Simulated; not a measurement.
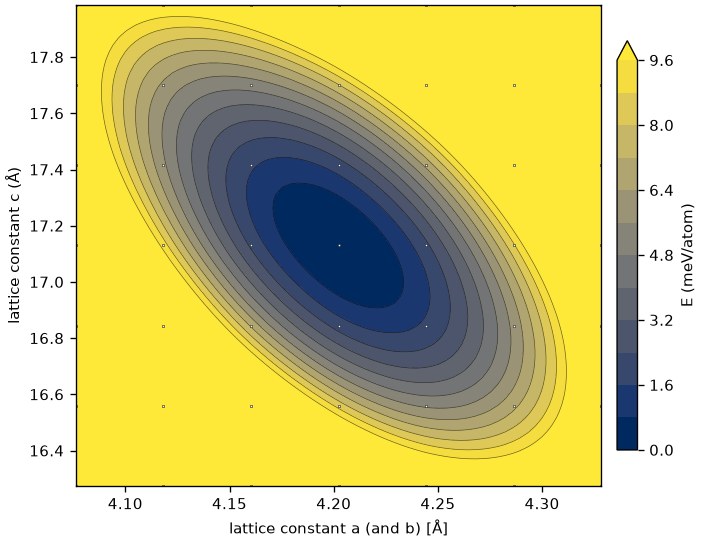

Ge2Sb2Te5 (P-3m1, No. 164; 9 atoms in the cell). The energy is mapped over the lattice constants a and c of the conventional cell. The first coordinate is: lattice constant a (and b); the second: lattice constant c. Nothing is relaxed (fractional coordinates fixed). The scan uses a 7 × 7 grid. Points are written as (first, second). Energies are in meV/atom, from the lowest grid point. 17 points of the grid have a gap on the k-mesh. The calculation used DFT PBEsol, scalar-relativistic, plane waves, PAW. Settings: cutoff 420 eV, k-mesh 9×9×2 in the order of the run's cell vectors, gaussian smearing 0.03 eV, no spin polarisation.

In the figure: filled contours, dots at the grid points, one colour for all values above the top of the scale. Between grid points the surface is interpolated.

**Estimate the position of the minimum and the force constants in these coordinates.**

The interpolated minimum is at lattice constant a (and b) ≈ 4.202 Å, lattice constant c ≈ 17.130 Å. The curvatures there are about 23 eV/Å² and 0.46 eV/Å², with a cross term of about 1.9 eV/Å² (per cell of 9 atoms). Round the minimum the valley is strongly tilted: raising lattice constant a (and b) shifts the best value of lattice constant c downwards (coupling k₁₂/√(k₁₁k₂₂) about 0.6).

PAW datasets: the set soft_1.

The run behind this (9 atoms in its input) took 26 min of wall time on 2 threads of Arm Neoverse N1. The command was `dft run input.yaml --threads 2 --pin off --max-ram 4096MiB --backend cpu --events-out ev --progress --plain --runs-dir out`. The host was shared, so the time is rough. The program was a development build.
